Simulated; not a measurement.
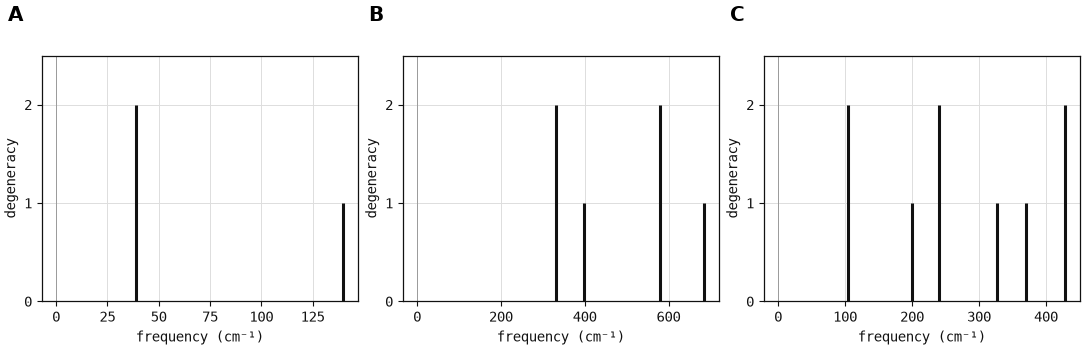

Each panel shows the zone-centre optical phonon frequencies (the three acoustic modes are left out) for one of these solids: Au, P6_3/mmc (No. 194), 17.6 Å³/atom; MgB₂, P6/mmm (No. 191), 9.6 Å³/atom; SnO, P4/nmm (No. 129), 19.0 Å³/atom.

Computed with an electronic-structure code: harmonic phonon frequencies at the zone centre with atoms at rest in the given cell, without the long-range term of polar modes, the three translations left out, imaginary frequencies are negative; plane waves with PAW datasets, Γ-centred k mesh. Level: PBE, no spin polarisation.

Match the panels to the solids.

A is Au (modes from 38.7 to 140.0 cm⁻¹); B is MgB₂ (modes from 331.1 to 685.7 cm⁻¹); C is SnO (modes from 104.5 to 429.0 cm⁻¹).

For Au, limits of the calculation: metal sensitive to the k mesh.

For MgB₂, limits of the calculation: metal sensitive to the k mesh.

For SnO, limits of the calculation: a crossing between the sampled k points may be missed.

Run times: 3 timed runs behind this (PBE phonon) took 2.5 to 23 min of wall time each, on one thread of AMD EPYC 7R43 (Zen 3) or Intel Xeon at 2.5 GHz (Skylake/Cascade Lake). The hosts were shared, and the program was a development build.
